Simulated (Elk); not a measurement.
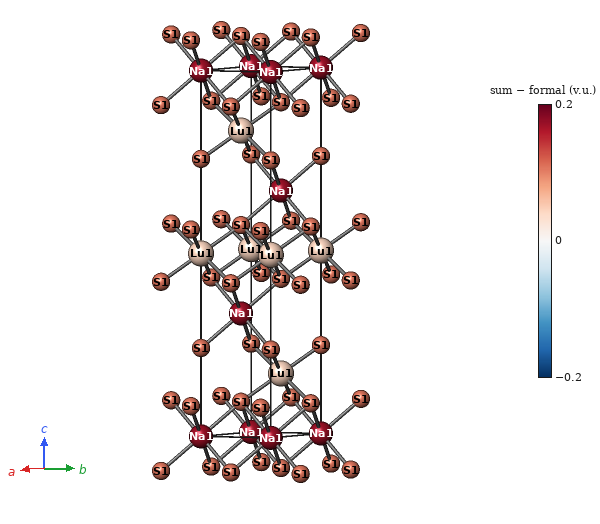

Atoms of NaLuS2 in space group R-3m coloured by their computed bond-valence sum less the size of their formal valence (view from a free direction).

Bond valence s = exp((R0 − d)/b), R0 fitted to published crystal structures with b = 0.37 Å; R0 in Å: Na+–S 2.286; Lu3+–S 2.440.

The cell is taken from a calculation's input that goes back to an entry of the Crystallography Open Database (an earlier step may have relaxed or displaced it).

```xyz
12
Lattice="3.8909 0.0000 0.0000 -1.9455 3.3696 0.0000 0.0000 0.0000 19.8500" Properties=species:S:1:pos:R:3 pbc="T T T"
Na    0.0000    0.0000    0.0000
Lu    0.0000    2.2464    3.3083
S     0.0000    0.0000    4.7930
S     1.9455    1.1232    1.8237
Na    1.9455    1.1232    6.6167
Lu    0.0000    0.0000    9.9250
S     1.9455    1.1232   11.4097
S     0.0000    2.2464    8.4404
Na    0.0000    2.2464   13.2333
Lu    1.9455    1.1232   16.5417
S     0.0000    2.2464   18.0263
S     0.0000    0.0000   15.0570
```

Site labels: Na1 at 0.000, 0.000, 0.000; Lu1 at 0.333, 0.667, 0.167; S1 at 0.000, 0.000, 0.241.

Q: Which site departs most from its formal valence?

A: Na1, whose sum is 1.17 against 1: it is overbonded, its bonds being short for the ion.

Q: Give the sums of all sites.

A:
```json
{"site": "Na1", "x, y, z": "0.000, 0.000, 0.000", "formal valence": "+1", "bond-valence sum": "1.17", "difference": "0.17"}
{"site": "Lu1", "x, y, z": "0.333, 0.667, 0.167", "formal valence": "+3", "bond-valence sum": "3.04", "difference": "0.04"}
{"site": "S1", "x, y, z": "0.000, 0.000, 0.241", "formal valence": "−2", "bond-valence sum": "2.11", "difference": "0.11"}
```

Q: Is the structure strained by this measure?

A: The global instability index (root mean square of the differences over all atoms) is 0.12 v.u.: moderate strain, common in real structures. The cell was not relaxed for this table, and a volume that is off by a few per cent shifts all sums together.

Timing: the calculation behind this (4 atoms in its input) took 2.1 min of wall time on one thread (processor not recorded).
